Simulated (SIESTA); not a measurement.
# A series of single points on MoS2

System: MoS2 (R-3m, 3 atoms in the cell).
Method: Kohn-Sham DFT of a periodic cell, LDA, PseudoDojo 0.4 standard, converted to PSML, no spin polarisation (SIESTA 5.4.2).

The 7 runs differ only in the geometry, by an even scaling of the cell at fixed fractional positions. The structure derives from an entry of the Crystallography Open Database.

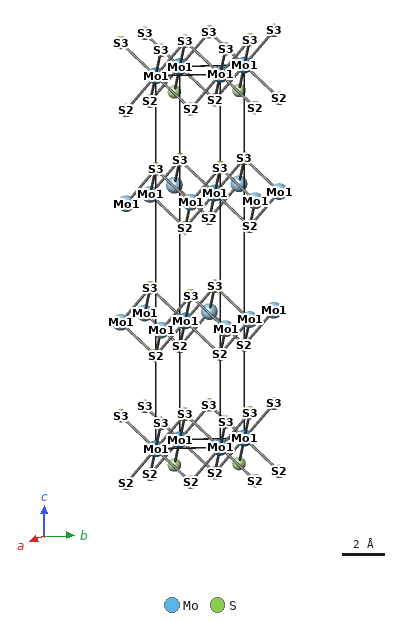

Figure 1. The structure of run 4 (ball-and-stick view of the cell 3 times as large as that of the calculation, set on its symmetry axes, seen slightly off an axis; neighbours outside the cell are drawn fainter; atoms are numbered from 1 in the order of the input). An atom can appear more than once, as a periodic image.

## Input of run 4
```
SystemName                      MoS2
SystemLabel                     MoS2
NumberOfSpecies                 2
NumberOfAtoms                   3
%block ChemicalSpeciesLabel
  1  42 Mo
  2  16 S
%endblock ChemicalSpeciesLabel

LatticeConstant                 1.0 Ang
%block LatticeVectors
     1.5855000000     0.9153888518     6.1149966667
    -1.5855000000     0.9153888518     6.1149966667
     0.0000000000    -1.8307777036     6.1149966667
%endblock LatticeVectors
AtomicCoordinatesFormat         Fractional
%block AtomicCoordinatesAndAtomicSpecies
     0.0000000000     0.0000000000     0.0000000000  1  Mo
     0.2500000000     0.2500000000     0.2500000000  2  S
     0.7500000000     0.7500000000     0.7500000000  2  S
%endblock AtomicCoordinatesAndAtomicSpecies

%block kgrid.MonkhorstPack
   10   0   0  0.0
    0  10   0  0.0
    0   0  10  0.0
%endblock kgrid.MonkhorstPack
XC.Functional                   LDA
XC.Authors                      PW92
PAO.BasisSize                   DZP
PAO.EnergyShift                 0.003 Ry
Mesh.Cutoff                     800 Ry
OccupationFunction              FD
ElectronicTemperature           0.05 eV
MaxSCFIterations                120
SCF.MustConverge                false
SCF.Mixer.Method                Pulay
SCF.Mixer.Weight                0.25
SCF.Mixer.History               8
SCF.DM.Tolerance                5.0e-05
SCF.H.Tolerance                 1.0e-03 eV
WriteForces                     true
Charge.Mulliken                 end
BandLinesScale                  ReciprocalLatticeVectors
%block BandLines
    1    0.000000   0.000000   0.000000  \Gamma
   13    0.500000   0.000000   0.000000  L
    8    0.500000   0.181606  -0.181606  B1
    1    0.818394   0.500000   0.181606  B
   14    0.500000   0.500000   0.500000  Z
    6    0.000000   0.000000   0.000000  \Gamma
   15    0.340803   0.000000  -0.340803  X
    1    0.659197   0.340803   0.000000  Q
    7    0.500000   0.500000   0.000000  F
    2    0.659197   0.659197   0.181606  P1
   12    0.500000   0.500000   0.500000  Z
    1    0.500000   0.000000   0.000000  L
    4    0.818394   0.340803   0.340803  P
%endblock BandLines
%block PAO.Basis
  Mo 5
  n=4 0 2
    3.234 0.000
  n=5 0 2
    8.826 0.000
  n=4 1 2
    3.729 0.000
  n=5 1 1
    8.826
  n=4 2 2
    6.749 0.000
%endblock PAO.Basis
```

Command:
```bash
siesta MoS2.fdf > MoS2.out 2>&1
```

Lattice vectors (Å) and fractional positions of run 4:
```
   1.585500    0.915389    6.114997
  -1.585500    0.915389    6.114997
   0.000000   -1.830778    6.114997
Mo  0.000000  0.000000  0.000000
S   0.250000  0.250000  0.250000
S   0.750000  0.750000  0.750000
```

Run 6 has the same physical settings and fractional positions; its lattice vectors (Å) are:
```
   1.606364    0.927435    6.195466
  -1.606364    0.927435    6.195466
   0.000000   -1.854870    6.195466
```

## Results, with one run withheld

```csv
run,volume per atom (Å³),"free energy per atom, from the lowest run given (meV)",pressure (GPa)
1,16.685,61.32,14.81
2,17.040,33.34,10.53
3,17.395,14.37,6.67
4,17.750,3.53,3.19
5,18.105,0.00,0.06
6,18.460,?,?
7,18.815,12.12,−5.33
```

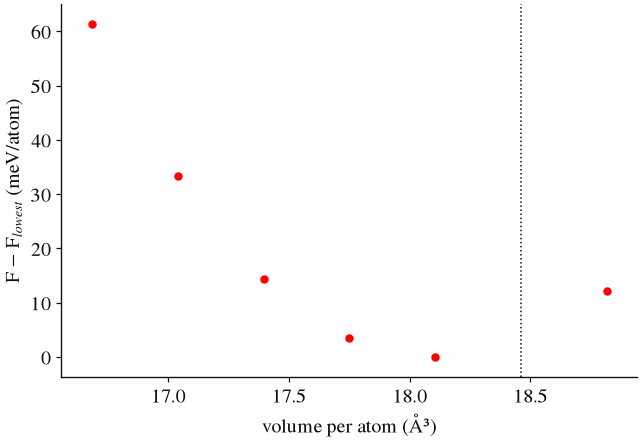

Figure 2. Free energy per atom of the runs given; the dotted line marks run 6.

What should run 6 give?

A cubic polynomial in V^(−2/3) (the Birch–Murnaghan form), fitted to the 6 runs given, misses them by under 0.01 meV per atom. With x = V^(−2/3) − 0.14775 Å⁻², it reads F = 6.9449 + 5059.4 x + 9.2374e+05 x² + 7.8622e+05 x³ (meV per atom). At run 6 it gives 3.08 meV per atom, and the run itself gives 3.07. The slope of the fit gives a pressure −dF/dV of −2.78 GPa there, and the run prints −2.78 GPa. The fit has its minimum at 18.111 Å³ per atom, where V d²F/dV² gives 152 GPa. Cell shape and fractional positions are held, so this is the stiffness under even scaling; the relaxed bulk modulus wasn't computed and can be far lower in a crystal of layers, chains or molecules like this one.

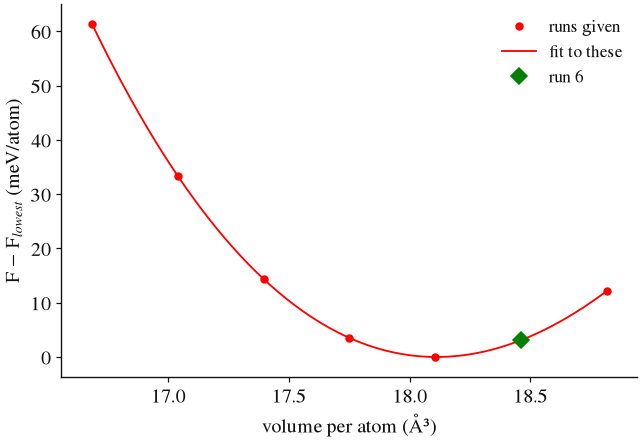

Figure 3. The fit and the withheld run.

## Some lines of the output (run 6)
```
[...]
outcell: Cell volume (Ang**3)        :     55.3800
stepf: Fermi-Dirac step function
siesta: Etot    =     -2508.186919
siesta: FreeEng =     -2508.194801
        iscf     Eharris(eV)        E_KS(eV)     FreeEng(eV)     dDmax    Ef(eV) dHmax(eV)
siesta: E_KS(eV) =            -2517.9241
siesta: E_KS - E_eggbox =     -2517.9241
siesta: Etot    =     -2517.924070
siesta: FreeEng =     -2517.930634
siesta:         Fermi =      -4.894127
siesta: Cell volume =         55.379965 Ang**3
    Orbital volume contribution        =           2.785561 eV
```

Notes: Points of doubt noted for this run: mulliken charges of long orbitals. With a small basis of atomic orbitals these values can differ much from converged plane-wave results.

Wall times with 3 atoms in the input, where recorded: LDA band structure, 4.4 min on one thread of Arm Neoverse V2; LDA single point (5 runs), 4.6 to 5.5 min each on one thread of Arm Neoverse V1. This isn't a like-for-like benchmark. The hosts were shared with other jobs.
